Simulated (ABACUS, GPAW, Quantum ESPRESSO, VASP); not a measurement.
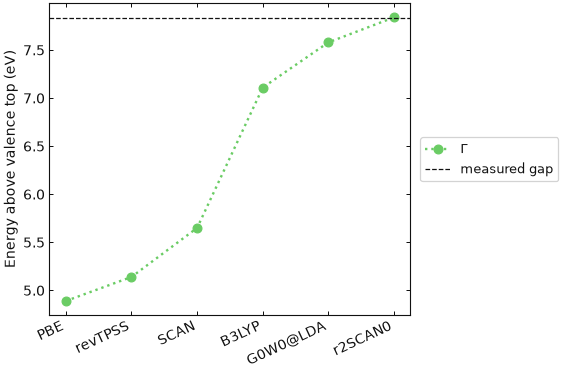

Lowest conduction level at Γ, counted from the valence-band top at Γ, by several methods on one cell of rocksalt MgO, space group Fm-3m (No. 225), 2 atoms in the primitive cell; cubic a = 4.194 Å. All runs are without spin-orbit coupling and carry no moments. The cell is at 7 GPa in PBE. The dashed line is the measured gap, 7.83 eV (arXiv:0908.1581).

> How far does each method lie from the measured gap?

The misses are −2.94 eV for PBE, −2.69 eV for revTPSS, −2.18 eV for SCAN, −0.72 eV for B3LYP, −0.25 eV for G0W0@LDA and +0.01 eV for r2SCAN0. r2SCAN0 is closest on these settings. The measured value also holds zero-point and thermal shifts, which these runs lack.

> How do the methods rank at Γ?

From low to high: PBE 4.89, revTPSS 5.14, SCAN 5.65, B3LYP 7.11, G0W0@LDA 7.58, r2SCAN0 7.84 eV.

```csv
method,program,Γ (eV)
PBE,GPAW,4.89
revTPSS,ABACUS,5.14
SCAN,Quantum ESPRESSO,5.65
B3LYP,VASP,7.11
G0W0@LDA,GPAW,7.58
r2SCAN0,Quantum ESPRESSO,7.84
```

Settings. PBE: GPAW PAW data sets (gpaw-data 1.2.1), 11×11×11 k mesh, 800 eV cutoff, Fermi-Dirac smearing of 0.05 eV (GPAW 26.7.0). revTPSS: SG15 ONCV 1.2 PBE, 7×7×7 k mesh, 1320 eV cutoff, Fermi-Dirac smearing of 0.05 eV (ABACUS 3.10.1). SCAN: SG15 PBE 1.2, 8×8×8 k mesh, 1197 eV cutoff, Fermi-Dirac smearing of 0.05 eV (Quantum ESPRESSO). B3LYP: B3LYP with TS dispersion, VASP PAW PBE potentials, release 64 (Mg, O_s), 6×6×6 k mesh in the self-consistent step, 400 eV cutoff, tetrahedron occupations (VASP 6.6.1). G0W0@LDA: LDA, the program's PAW data sets (release 1.2.1) made for this functional, 6×6×6 k mesh, 600 eV cutoff, Fermi-Dirac smearing of 0.001 eV (GPAW), G0W0 with response cutoff 150 eV, frequency model plasmon pole and response bands 76, extrapolated in the response cutoff. r2SCAN0: SG15 PBE 1.2, 6×6×6 k mesh, 1197 eV cutoff, fixed occupations (Quantum ESPRESSO 7.5).

These are six of the 40 methods that were run on this cell. Runs that lie over 0.07 eV from the median of the programs for their method weren't drawn. The runs come from different programs and meshes, which adds differences of its own. The cell is a database's computed one. LDA, GGA and most meta-GGA functionals understate gaps. revTPSS, SCAN and r2SCAN0: the potentials were made for another functional. B3LYP and r2SCAN0: the k mesh is coarse, so the values aren't converged, least of all with exact exchange. B3LYP: the PAW data sets were made with another functional. G0W0@LDA: the k mesh is coarse, so the values aren't converged. G0W0@LDA: the quasiparticle gap is taken among the few k points that were corrected. G0W0@LDA: the long-wavelength limit can be off by a per cent or two.

Run times (inputs of 2 atoms): SCAN band structure in Quantum ESPRESSO, 5 min on one thread. The times give a sense of scale. The hosts were shared with other jobs.
